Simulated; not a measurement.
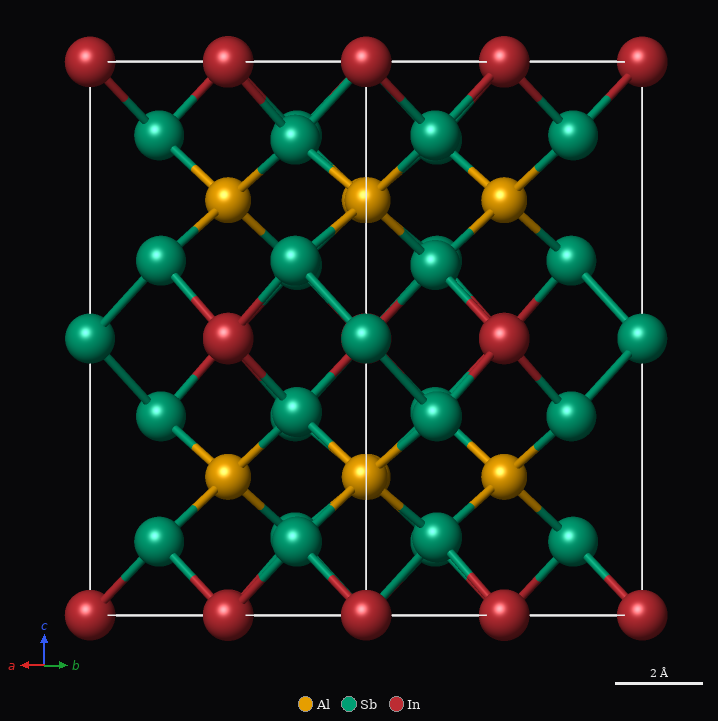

View along [110], drawn as a ball-and-stick model. Thin lines show the conventional unit cell, with boundary atoms drawn in all their periodic places.

Cell parameters: a = 9.08 Å, b = 9.08 Å, c = 12.86 Å, α = 90.00°, β = 90.00°, γ = 90.00°.

The composition is Al₄In₃Sb₉.

> Which of the Bravais lattices applies?

Body-centred tetragonal.

> To which atoms is each Al bonded?

Four Sb in a distorted tetrahedral arrangement at about 2.7 Å.

> What lies around In?

Each In has four Sb in a distorted tetrahedral arrangement at about 2.8 Å.

> In how many dimensions do the bonds extend?

The bonds build a three-dimensional framework.

The initial geometry was a structure listed in the Materials Project, repeated into a supercell with a point defect put in. The atoms were relaxed in a fixed cell with the program, DFT PBE, scalar-relativistic, plane waves, PAW.

The PBE relaxation behind this (16 atoms in its input) took 3.9 min of wall time on 4 threads of Intel Xeon at 2.5 GHz (Skylake/Cascade Lake), with a peak memory of 2 GiB. The host was shared with other jobs. The program was a development build.
